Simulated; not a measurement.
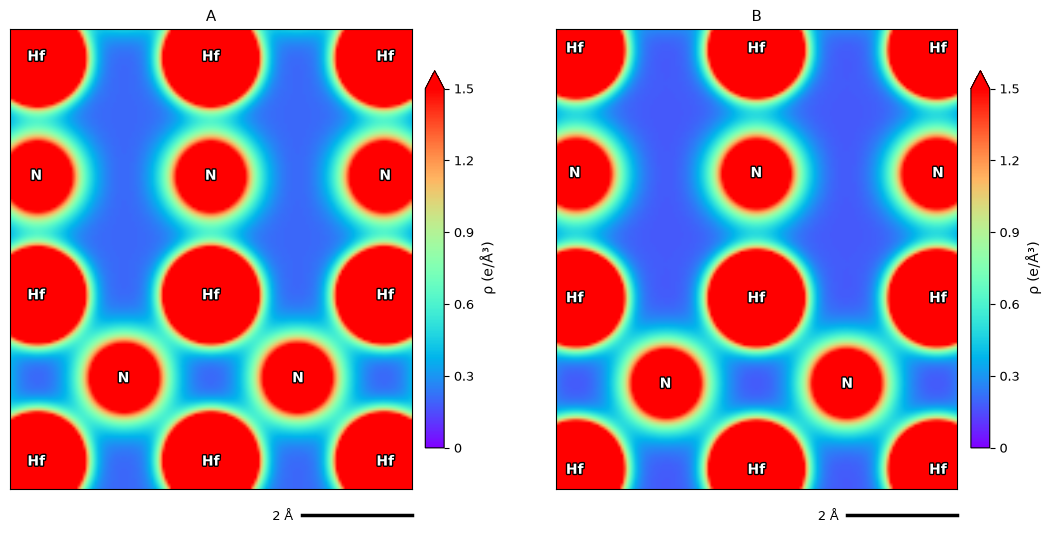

Hf2N. The valence electron density of two cells that differ in size, on the (11̄0) plane of each (indices in the axes of the calculation cell), at one length scale and on one colour scale: B has 16.0 Å³ an atom and A 14.2.

Space group P4₂/mnm; a cell that goes back to a database of computed crystals (as listed there, or changed since), not necessarily the ambient phase.

Theory: DFT PBEsol, scalar-relativistic, plane waves, PAW.

In a PAW calculation such maps are meaningful between the atoms, not at the nuclei.

The larger cell:

```
CELL_PARAMETERS angstrom
5.40145 0.00000 0.00000
0.00000 5.40145 0.00000
0.00000 0.00000 3.29200
ATOMIC_POSITIONS crystal
Hf 0.29635 0.29635 0.00000
Hf 0.70365 0.70365 0.00000
Hf 0.79635 0.20365 0.50000
Hf 0.20365 0.79635 0.50000
N 0.00000 0.00000 0.00000
N 0.50000 0.50000 0.50000
```

The smaller cell: a = 5.190 Å, b = 5.190 Å, c = 3.163 Å, α = 90.00°, β = 90.00°, γ = 90.00°.

Question: What changes from the larger cell to the smaller?

Answer: From the larger cell to the smaller, the shortest Hf–Hf contact goes from 3.11 to 3.01 Å, and the density at its midpoint from 0.18 to 0.21 e/Å³; Hf–N goes from 2.26 to 2.16 Å, and the density at its midpoint from 0.51 to 0.66 e/Å³; the pressure goes from −11 to 14 GPa.

Timing: of two timed runs behind this (PBEsol relaxation; inputs of 6 atoms), the shorter took 1.7 min of wall time and the longer 2 min, on one thread of Intel Xeon Platinum 8259CL (Skylake/Cascade Lake). Launch command: `dft run input.yaml --threads 1 --pin off --max-ram 2560MiB --backend cpu --events-out ev --progress --plain --runs-dir out`. The hosts were shared with other jobs. The program was a development build.
